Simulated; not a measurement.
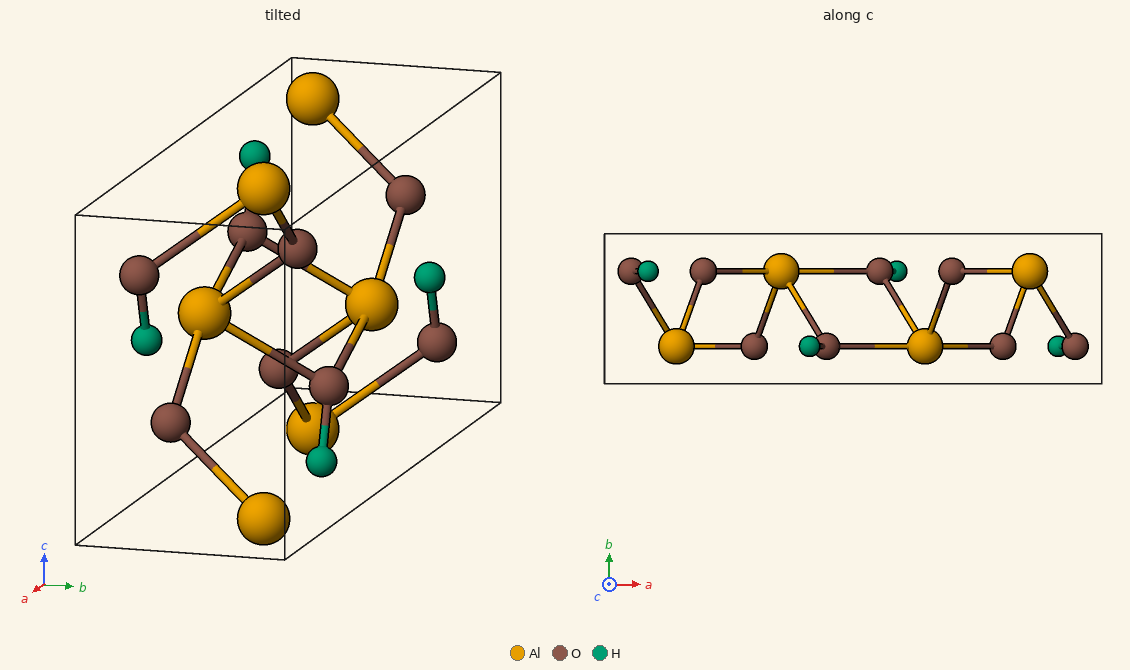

This ball-and-stick model is shown slightly off an axis and along the c axis. The lines enclose the conventional unit cell; boundary atoms appear with their images. Cell: a = 9.56 Å, b = 2.88 Å, c = 4.46 Å, α = 90.00°, β = 90.00°, γ = 90.00°.

About the cell: it is a structure as deposited in the Crystallography Open Database, scaled to 104.2 % of the listed volume, and it is unrelaxed. It went into a calculation with the program.

**Notes on the structure:**

The stoichiometry is AlHO2. It is primitive orthorhombic, space group Pnma (No. 62). Content of the cell: 4 Al, 4 H, 8 O (Z = 4). Al sits among six O in a distorted octahedral arrangement at about 1.9 to 2.0 Å. H is coordinated by one O at about 1.0 Å. O takes two kinds of site: 4c with three Al at about 1.9 Å; 4c with three Al and one H in a distorted tetrahedral arrangement (about 2.0 Å to Al, 1.0 Å to H). The bonds build a three-dimensional framework.

The numbers come from DFT, PAW plane waves, PBE, using a kinetic-energy cutoff of 420 eV, k-points about 0.24 Å⁻¹ apart, Fermi-Dirac smearing of 0.1 eV, no spin polarisation.

**Metal or not?**

An insulator at this level, with a gap of 5.32 eV on the k-mesh.

**What does a Bader analysis give?**

Al +2.55 e; H +0.61 e; O -1.65 to -1.51 e.

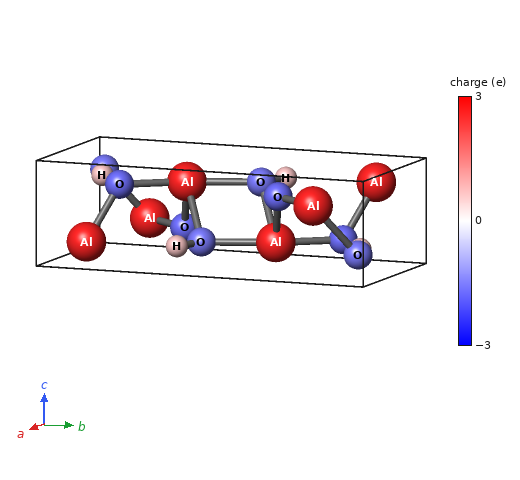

The atoms coloured by those charges. The run's cell of 16 atoms is drawn, so axes and origin can differ from the first picture.

**Is this the optimised geometry for these settings?**

No. The largest force is 0.17 eV/Å, on O. The pressure is -2.0 GPa, so the cell would contract.

The run behind this (16 atoms in its input) took 3.4 min (wall time) on one thread (processor not recorded). The program was a development build.
